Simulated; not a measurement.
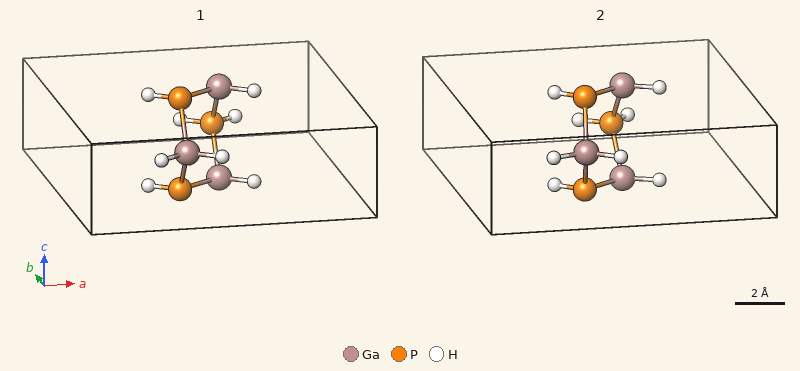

Two geometries of a wire of composition GaPH3, drawn at one scale. One is the start of a relaxation, the other its converged end. The picture is a ball-and-stick view of the cell of the calculation, with the vacuum cut short, seen slightly off an axis.

Computed with DFT PBE, scalar-relativistic, plane waves, PAW. (plane-wave cutoff 420 eV; k-point mesh 1 × 1 × 9; occupations gaussian; smearing width 0.05 eV; no spin polarisation; cell relaxed at fixed a, b, alpha, beta, gamma; force threshold 0.02 eV/Å; at most 45 steps)

Question: Which geometry has the lower energy?

Answer: Structure 2 is the relaxed one. Case: wire along [1 1 0], 4 atoms a period, capped with H. After 9 accepted moves (10 points after the start) the energy has fallen by 0.201 eV per cell of the calculation. Largest force component: 0.69 eV/Å at the start, 0.016 eV/Å at the end. The SCF was repeated once at an unchanged geometry on a basis and grid sized afresh for the cell, which shifted the energy by 1.9 meV per cell of the calculation at most. An H atom moves most relative to the structure's centre: 0.41 Å. Largest moves by element: H 0.41 Å, P 0.20 Å, Ga 0.15 Å. Along the periodic axis the drawn cell goes c 3.893 → 3.965 Å (+1.9 %). Near-neighbour distances that change, for instance: Ga–P 2.384 → 2.330 Å, Ga–P 2.384 → 2.428 Å, Ga–H 1.570 → 1.557 Å, H–P 1.420 → 1.424 Å. Among the angles between lasting bonds that change: H–Ga–H 109.5° → 124.4°, P–Ga–H 109.5° → 120.4°, H–P–H 109.5° → 98.9°.

Run time: the PBE cell relaxation behind this (10 atoms in its input) took 49 s of wall time on 4 threads of Arm Neoverse V2, with a peak memory of 1.1 GiB. Command: `dft run input.yaml --threads 4 --pin off --max-ram 11264MiB --backend cpu --events-out ev --progress --plain --runs-dir out`. The host was shared with other jobs. The program was a development build.
